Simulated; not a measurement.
# LaN: band-structure calculation (part 2 of 2)

The same run, continued: LaN (P6₃mc, 4 atoms in the cell); DFT, HSE06, plane waves, PAW, no spin polarisation; cutoff 420 eV, 6×6×4 k-mesh, fixed occupations. The structure derives from a Materials Project entry. The geometry comes from this level: r2SCAN (a point of a series of strains). It belongs to a series of runs on one base structure; here: biaxial_xy strain -0.3%.

Geometry of the input (Å; fractional positions):
```
4.1403  0.0000  0.0000
-2.0702  3.5856  0.0000
0.0000  0.0000  5.8673
La 0.3333  0.6667  0.9953
La 0.6667  0.3333  0.4953
N  0.3333  0.6667  0.4147
N  0.6667  0.3333  0.9147
```

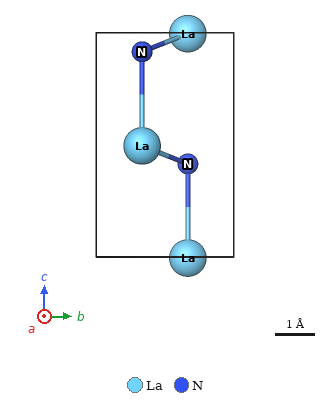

*The input geometry (ball-and-stick view of the cell of the calculation, along the a axis).*

**Output, continued**
```
  k-point 0: bands = ["-24.3080", "-24.0662", "-8.2573", "-6.8540", "-6.8540", "-6.5323", "-6.5323", "-6.3686", "-4.2001", "-3.6957", "6.4873", "6.4873", "7.1877", "7.1877", "7.5704", "8.5780", "11.2167", "13.0018", "13.0018", "14.0074", "14.0320"]
  k-point 1: bands = ["-24.2735", "-24.1026", "-8.0775", "-6.8304", "-6.8078", "-6.8078", "-6.5803", "-6.5803", "-3.8416", "-3.5942", "6.5467", "6.5467", "7.0375", "7.0375", "7.1063", "7.8979", "11.7876", "13.4347", "13.4347", "13.5405", "14.6098"]
  k-point 2: bands = ["-24.1890", "-24.1890", "-7.5616", "-7.5616", "-6.6950", "-6.6950", "-6.6950", "-6.6950", "-3.5188", "-3.5188", "6.7482", "6.7482", "6.7482", "6.7482", "7.0190", "7.0190", "12.6688", "12.6688", "14.4172", "14.4172", "14.4172"]
  k-point 20: bands = ["-24.1087", "-24.1087", "-8.6589", "-8.6589", "-7.1744", "-7.1744", "-6.5847", "-6.5847", "-2.1959", "-2.1959", "6.6659", "6.6659", "7.5903", "7.5903", "8.2848", "8.2848", "12.0256", "12.0256", "14.1947", "14.1947", "14.8978"]
```

**File bands.tsv**
```
# k_distance	band_0	band_1	band_2	band_3	band_4	band_5	band_6	band_7	band_8	band_9	band_10	band_11	band_12	band_13	band_14	band_15	band_16	band_17	band_18	band_19	band_20
# fermi_ev = 9.083929
# lock_threshold_ev = 1e-6
# [0, 0, 0] at k_distance = 0.000000
# [0.5, 0, 0] at k_distance = 0.876167
# [0.3333333333, 0.3333333333, 0] at k_distance = 1.382022
# [0, 0, 0.5] at k_distance = 2.526686
# [0.5, 0, 0.5] at k_distance = 3.402853
# [0.3333333333, 0.3333333333, 0.5] at k_distance = 3.908708
# levels_relative_to = fermi_ev
# free_energy_ev = -13282.144274
# largest_residual_norms_ev = 2.182e-4 2.244e-4 5.333e-4 4.779e-4 2.869e-4 2.664e-4 1.987e-4 1.991e-4 8.417e-4 8.375e-4 2.103e-3 1.823e-3 1.824e-3 1.476e-3 1.515e-3 1.653e-3 1.089e-3 1.017e-3 3.011e-3 2.974e-3 2.869e-3
0.000000	-33.391932	-33.150154	-17.341219	-15.937881	-15.937881	-15.616228	-15.616228	-15.452546	-13.284077	-12.779660	-2.596658	-2.596658	-1.896198	-1.896198	-1.513575	-0.505911	2.132725	3.917883	3.917883	4.923498	4.948051
0.876167	-33.242297	-33.161880	-17.608706	-17.303982	-16.364753	-16.217502	-15.868367	-15.732844	-11.599255	-11.590709	-2.271477	-1.781316	-1.440264	-0.795541	-0.762857	-0.322066	2.594191	3.495921	3.959161	4.779791	4.857868
1.382022	-33.193369	-33.193369	-17.450031	-17.450031	-16.542909	-16.088892	-16.088892	-15.949379	-11.321694	-11.321694	-1.630958	-1.578528	-1.578528	-1.131161	-1.131161	0.000000	2.412732	3.221784	4.262889	4.262889	4.783210
2.526686	-33.272916	-33.272916	-16.645488	-16.645488	-15.778914	-15.778914	-15.778914	-15.778914	-12.602753	-12.602753	-2.335755	-2.335755	-2.335755	-2.335755	-2.064942	-2.064942	3.584868	3.584868	5.333274	5.333274	5.333274
3.402853	-33.201663	-33.201663	-17.732025	-17.732025	-15.982779	-15.982779	-15.746878	-15.746878	-11.518211	-11.518211	-2.731823	-2.731823	-1.254092	-1.254092	-0.904734	-0.904734	3.607458	3.607458	5.219694	5.219694	5.462075
3.908708	-33.192658	-33.192658	-17.742872	-17.742872	-16.258313	-16.258313	-15.668648	-15.668648	-11.279878	-11.279878	-2.418023	-2.418023	-1.493663	-1.493663	-0.799103	-0.799103	2.941721	2.941721	5.110787	5.110787	5.813908
```

**File rho_z.tsv**
```
# z_ang	rho[e/angstrom^3]
# format = dft-planar-average/11
# lattice	4.140305651	0.000000000	0.000000000
# lattice	-2.070152826	3.585609873	0.000000000
# lattice	0.000000000	0.000000000	5.867288366
# sites	4
# site	57	-0.000000000	2.390406582	5.839478325
# site	57	2.070152826	1.195203291	2.905834142
# site	7	-0.000000000	2.390406582	2.433398271
# site	7	2.070152826	1.195203291	5.367042454
0.000000	5.845083e-1
0.146682	5.204572e-1
0.293364	4.573185e-1
0.440047	3.877593e-1
0.586729	3.087297e-1
0.733411	2.277454e-1
0.880093	1.591777e-1
1.026775	1.134287e-1
1.173458	9.194044e-2
1.320140	9.102289e-2
1.466822	1.078574e-1
1.613504	1.440713e-1
1.760187	2.056831e-1
1.906869	2.996955e-1
2.053551	4.228266e-1
2.200233	5.492777e-1
2.346915	6.453606e-1
2.493598	6.928901e-1
2.640280	6.904113e-1
2.786962	6.474655e-1
2.933644	5.845083e-1
3.080326	5.204572e-1
3.227009	4.573185e-1
3.373691	3.877593e-1
3.520373	3.087297e-1
3.667055	2.277454e-1
3.813737	1.591777e-1
3.960420	1.134287e-1
4.107102	9.194044e-2
4.253784	9.102289e-2
4.400466	1.078574e-1
4.547148	1.440713e-1
4.693831	2.056831e-1
4.840513	2.996955e-1
4.987195	4.228266e-1
5.133877	5.492777e-1
5.280560	6.453606e-1
5.427242	6.928901e-1
5.573924	6.904113e-1
5.720606	6.474655e-1
```

**File v_z.tsv**
```
# z_ang	v_es[eV]	v_tot[eV]
# format = dft-planar-average/11
# xc	hse06
# density_cutoff_ev	1680
# datasets	La=:simpson_from_first_knot:soft:fock:shift=0	N=:simpson_from_first_knot:soft:fock:shift=0
# lattice	4.140305651	0.000000000	0.000000000
# lattice	-2.070152826	3.585609873	0.000000000
# lattice	0.000000000	0.000000000	5.867288366
# sites	4
# site	57	-0.000000000	2.390406582	5.839478325
# site	57	2.070152826	1.195203291	2.905834142
# site	7	-0.000000000	2.390406582	2.433398271
# site	7	2.070152826	1.195203291	5.367042454
0.000000	-1.238903e-1	-9.934825e0
0.146682	8.879131e-1	-8.542137e0
0.293364	1.671555e0	-7.278096e0
0.440047	2.682314e0	-5.686384e0
0.586729	4.240635e0	-3.471824e0
0.733411	6.135939e0	-8.434902e-1
0.880093	7.950778e0	1.623584e0
1.026775	9.327050e0	3.431812e0
1.173458	1.024721e1	4.293236e0
1.320140	1.080614e1	4.866144e0
1.466822	1.099690e1	5.054026e0
1.613504	1.078596e1	4.335022e0
1.760187	9.909420e0	2.799336e0
1.906869	8.043018e0	1.627121e-1
2.053551	5.270024e0	-3.331913e0
2.200233	2.135166e0	-7.110899e0
2.346915	-5.151226e-1	-1.024530e1
2.493598	-2.016941e0	-1.204509e1
2.640280	-2.178044e0	-1.230447e1
2.786962	-1.322307e0	-1.136917e1
2.933644	-1.238903e-1	-9.934825e0
3.080326	8.879131e-1	-8.542137e0
3.227009	1.671555e0	-7.278096e0
3.373691	2.682314e0	-5.686384e0
3.520373	4.240635e0	-3.471824e0
3.667055	6.135939e0	-8.434902e-1
3.813737	7.950778e0	1.623584e0
3.960420	9.327050e0	3.431812e0
4.107102	1.024721e1	4.293236e0
4.253784	1.080614e1	4.866144e0
4.400466	1.099690e1	5.054026e0
4.547148	1.078596e1	4.335022e0
4.693831	9.909420e0	2.799336e0
4.840513	8.043018e0	1.627121e-1
4.987195	5.270024e0	-3.331913e0
5.133877	2.135166e0	-7.110899e0
5.280560	-5.151226e-1	-1.024530e1
5.427242	-2.016941e0	-1.204509e1
5.573924	-2.178044e0	-1.230447e1
5.720606	-1.322307e0	-1.136917e1
```

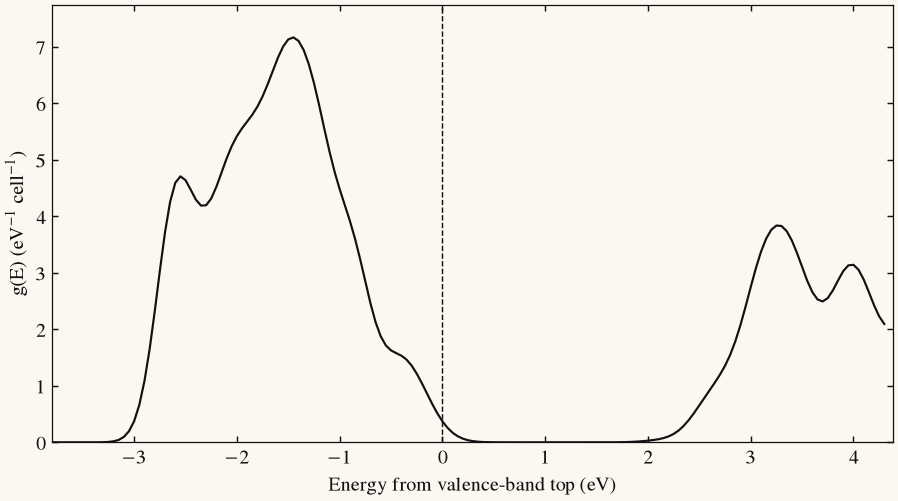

*Density of states (the curve is built from the levels of the k mesh with Gaussians 0.4 eV wide, which also blur the band edges), with energies from the valence-band top.*

There is a gap of 2.13 eV on the k-point mesh. Small ripples come from the finite k-point mesh.

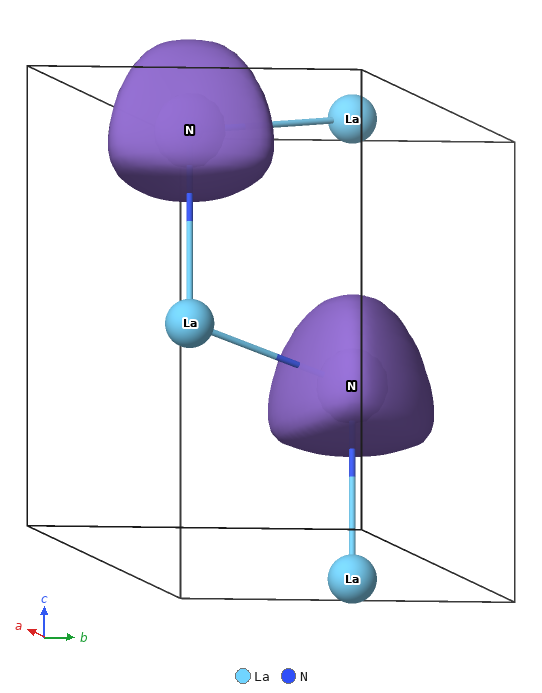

*Isosurface of the electron localisation function at 0.7 (purple), seen at an oblique angle. Core shells and regions of very low density are left out. Sticks mark near contacts. The outline is the cell set on symmetry axes.*

Along the contacts the grid gives the following. La–N (2.44 Å): the ELF peaks at about 0.80 in the valence shell of N, 0.6 Å from its nucleus, and drops to about 0.20 between the two atoms. The plotted fields are those of the smooth pseudo-waves, so they aren't physical inside the PAW spheres.

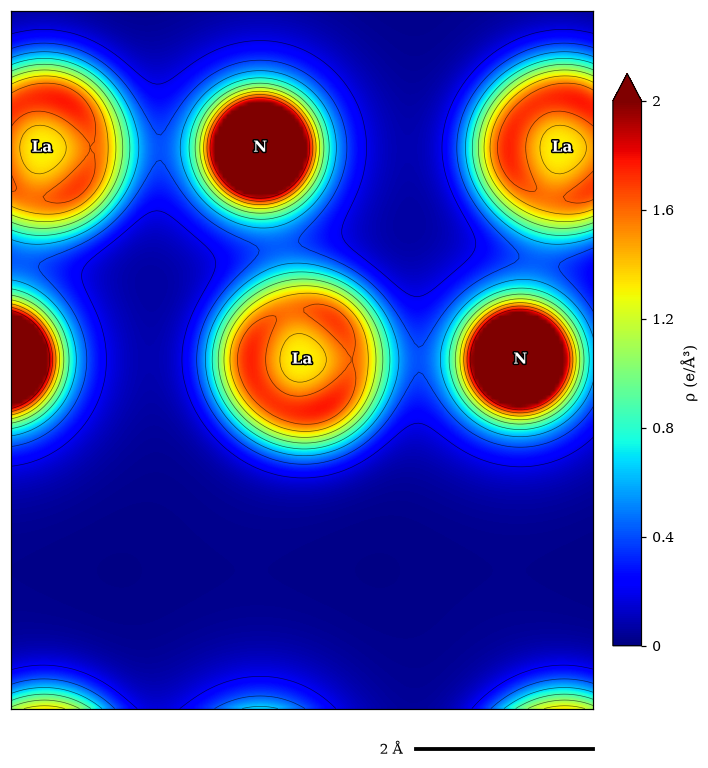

*Valence electron density on the (110) plane of the conventional cell.*

The section cuts through La and N sites. La–N (2.44 Å): the density is about 0.46 e/Å³ at the midpoint. Away from the nuclei the density in this plane falls to 0.02 e/Å³ at its lowest.

**Results in brief**

- outcome: converged
- space group (tolerance 0.01 Å): P6₃mc (186)
- electrons treated: 32
- free energy: −13282.1443 eV
- Fermi energy: 9.084 eV
- gap on the k-point mesh: 2.13 eV
- pressure: −0.24 GPa
- largest force (length of the vector): 0.045 eV/Å
- wall time: 90 s (CPU time 5 min)
- peak memory: 2.1 GiB

**Notes**

Warnings of the run: the exchange loop's threshold is looser than advised for the stress; the SCF threshold is looser than advised for the printed stress.

Hardware used: 4 threads of Intel Xeon Platinum 8488C (Sapphire Rapids). The host was shared with other jobs. The program was a development build.
